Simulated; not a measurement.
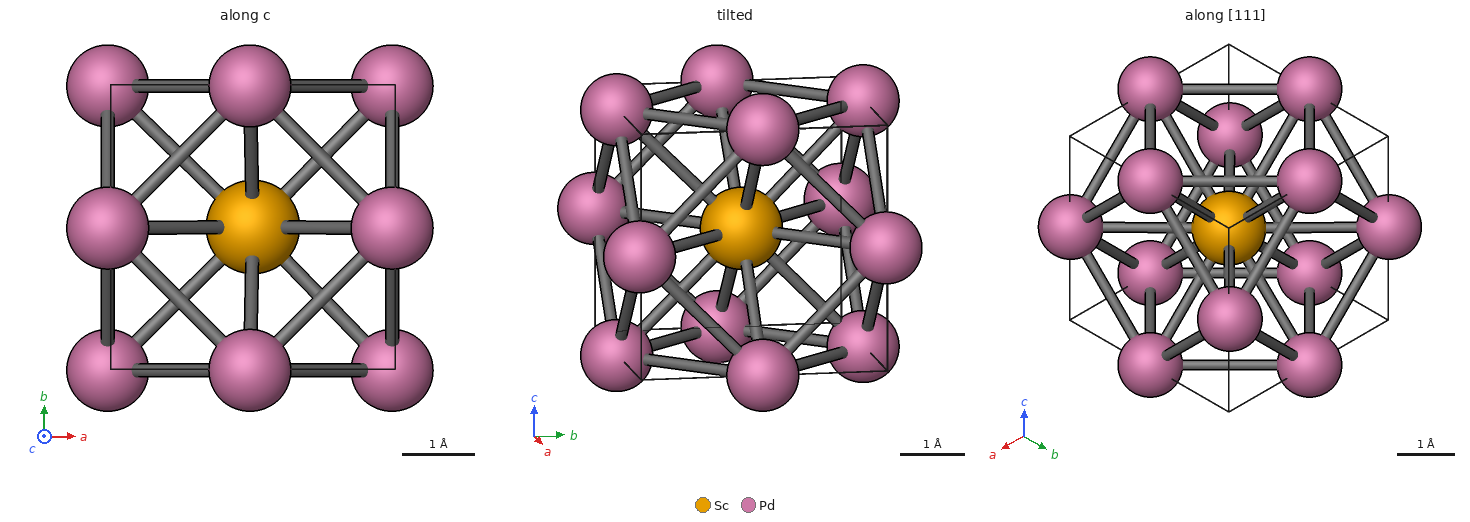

Ball-and-stick drawing of the structure, looking along the c axis, slightly off an axis and along [111]. The frame is the unit cell; atoms at its boundary are shown with their periodic copies.

Cell parameters: a = 3.97 Å, b = 3.97 Å, c = 3.97 Å, α = 90.00°, β = 90.00°, γ = 90.00°.

Bonding distances used: Pd–Pd up to 3.14 Å, Pd–Sc up to 3.11 Å (cut-off distances).

Which compound is drawn?

Answer. ScPd3. The cell holds 1 Sc, 3 Pd, counting shared atoms by their share.

What lies around Sc?

Answer. Twelve Pd in a cuboctahedral arrangement at about 2.8 Å.

Describe the bonded network.

Answer. The bonds build a three-dimensional framework.

From which higher-symmetry structure does this one deviate slightly?

Answer. It is a distorted form of a primitive cubic structure, space group Pm-3m (No. 221) within 0.25 Å: Cu₃Au (L1₂) type.

It goes back to a structure as deposited in the Crystallography Open Database. The cell was then strained or its atoms displaced on purpose. An electronic-structure calculation with the program was run on it.

Time and hardware: the PBEsol single point behind this (4 atoms in its input) took 2.5 min of wall time on one thread (processor not recorded). Command: `dft run input.yaml --threads 1 --pin off --max-ram 1331MiB --backend cpu --events-out ev --progress --plain --runs-dir out`. The program was a development build.
